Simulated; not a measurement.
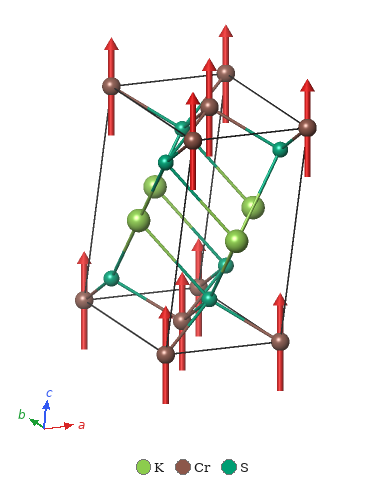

Ball-and-stick drawing of the structure, looking slightly off an axis. Thin lines show the cell (the run's own, in a reduced setting), with boundary atoms drawn in all their periodic places. Arrows are the site magnetic moments above 0.25 μB (those induced on non-metal atoms are left out); longer means larger, and red and blue are up and down (without spin-orbit coupling the axis itself is arbitrary).

This is the lowest state found for KCrS$_{2}$. Run with DFT, PAW plane waves, r2SCAN+U and these settings: E_cut = 500 eV, k-points about 0.34 Å⁻¹ apart, Fermi-Dirac smearing of 0.08 eV, U_eff = 6.80 eV on Cr d, collinear spins.

Question: What do the arrows say about the order?

Answer: Ferromagnetic (within this cell). Site moments: 2 Cr +3.3 μB. The net spin moment of the whole cell is 6.0 μB, including what lies between the atoms and on sites without an arrow.

Shown is a structure as deposited in the Crystallography Open Database, scaled to 105.0 % of the listed volume, as it stood before any relaxation. A calculation with the program used it as input.

At this level of theory the cell isn't at rest (force components up to 1.0 eV/Å), so its distances can differ from those at equilibrium, the more so the softer the solid, and its magnetic state may change on relaxation.

Run time: the run behind this (8 atoms in its input) took 3.8 min of wall time on one thread (processor not recorded). The program was a development build.
